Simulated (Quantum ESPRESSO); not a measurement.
**Sn₂Ir: 7 runs along one coordinate**

System: Sn₂Ir (Fm-3m, 3 atoms in the cell).
Method: Kohn-Sham DFT of a periodic cell, PBE, SSSP 1.3 efficiency PBE, no spin polarisation (Quantum ESPRESSO 7.5).

The 7 runs differ only in the geometry, by an even scaling of the cell at fixed fractional positions. The structure derives from an entry of the Crystallography Open Database.

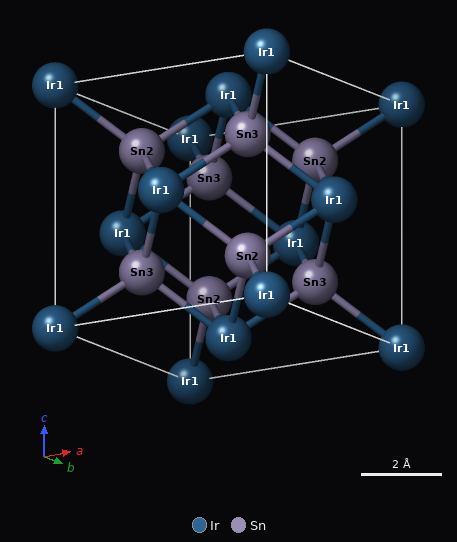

Figure 1. The structure of run 4 (ball-and-stick view of the cell 4 times as large as that of the calculation, set on its symmetry axes, seen at an oblique angle; atoms are numbered from 1 in the order of the input).

### Input of run 4
```
&CONTROL
  calculation = 'scf'
  prefix = 'pwscf'
  outdir = './tmp'
  pseudo_dir = './pseudo'
  tprnfor = .true.
  tstress = .true.
  disk_io = 'nowf'
/
&SYSTEM
  ibrav = 0
  nat = 3
  ntyp = 2
  ecutwfc = 60
  ecutrho = 480
  nbnd = 30
  occupations = 'smearing'
  smearing = 'fd'
  degauss = 0.00367493
/
&ELECTRONS
  conv_thr = 6d-10
  electron_maxstep = 120
  mixing_beta = 0.5
/
ATOMIC_SPECIES
Ir   192.2170 Ir_pbe_v1.2.uspp.F.UPF
Sn   118.7100 Sn_pbe_v1.uspp.F.UPF
CELL_PARAMETERS angstrom
   0.0000000000    3.1690000000    3.1690000000
   3.1690000000    0.0000000000    3.1690000000
   3.1690000000    3.1690000000    0.0000000000
ATOMIC_POSITIONS crystal
Ir     0.0000000000    0.0000000000    0.0000000000
Sn     0.7500000000    0.7500000000    0.7500000000
Sn     0.2500000000    0.2500000000    0.2500000000
K_POINTS automatic
7 7 7 0 0 0
```

Command:
```bash
OMP_NUM_THREADS=1 pw.x -in pw.in > pw.out
```

Run 3 differs from it as follows:
```diff
-   0.0000000000    3.1690000000    3.1690000000
-   3.1690000000    0.0000000000    3.1690000000
-   3.1690000000    3.1690000000    0.0000000000
+   0.0000000000    3.1477309028    3.1477309028
+   3.1477309028    0.0000000000    3.1477309028
+   3.1477309028    3.1477309028    0.0000000000
```

### Results, with one run withheld

```tsv
run	volume per atom (Å³)	free energy per atom, from the lowest run given (meV)	pressure (GPa)
1	19.944	97.42	15.56
2	20.368	60.87	11.68
3	20.792	?	?
4	21.217	15.60	5.26
5	21.641	4.59	2.67
6	22.065	0.00	0.43
7	22.490	0.96	−1.53
```

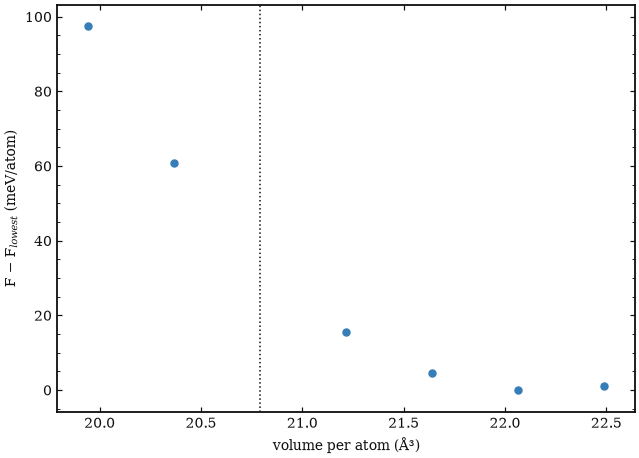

Figure 2. Free energy per atom of the runs given; the dotted line marks run 3.

Fit the runs given and predict run 3.

A cubic polynomial in V^(−2/3) (the Birch–Murnaghan form), fitted to the 6 runs given, misses them by at most 0.01 meV per atom. With x = V^(−2/3) − 0.13032 Å⁻², it reads F = 14.294 + 7988.2 x + 1.1315e+06 x² + 9.8006e+06 x³ (meV per atom). At run 3 it gives 34.02 meV per atom, and the run itself gives 33.98. The slope of the fit gives a pressure −dF/dV of 8.47 GPa there, and the run prints 8.25 GPa. The two needn't agree exactly: the fit is approximate, and the printed stress carries an error of its own. The fit has its minimum at 22.197 Å³ per atom, where V d²F/dV² gives 105 GPa: the bulk modulus at this level, since symmetry fixes the shape and the positions.

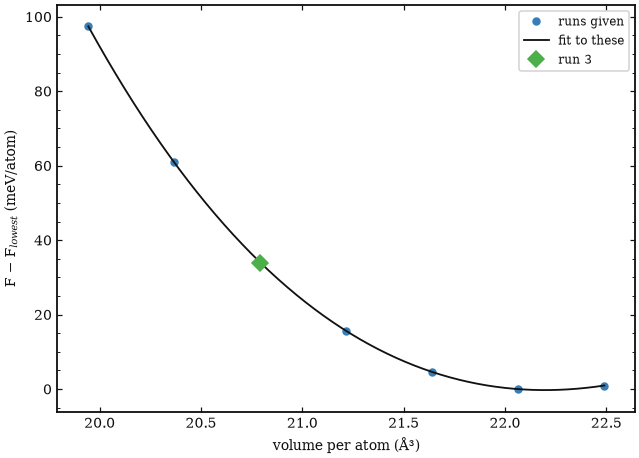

Figure 3. The fit and the withheld run.

### Some lines of the output (run 3)
```
[...]
     total energy              =    -506.94665106 Ry
     total energy              =    -507.83226872 Ry
     total energy              =    -508.31076486 Ry
     total energy              =    -508.31632935 Ry
     total energy              =    -508.31667289 Ry
     total energy              =    -508.31674285 Ry
     total energy              =    -508.31674512 Ry
     total energy              =    -508.31674515 Ry
     total energy              =    -508.31674555 Ry
     the Fermi energy is    15.0693 ev
!    total energy              =    -508.31674555 Ry
     The total energy is F=E-TS. E is the sum of the following terms:
     Computing stress (Cartesian axis) and pressure
          total   stress  (Ry/bohr**3)                   (kbar)     P=       82.50
```

Notes on the run: negative rho. Spin–orbit coupling is left out, which matters for Ir.

Run times: 7 timed runs behind this (PBE single point; inputs of 3 atoms) took 64 to 75 s of wall time each (median 68 s), on one thread of Arm Neoverse V1. The hosts were shared with other jobs, which can slow a run.
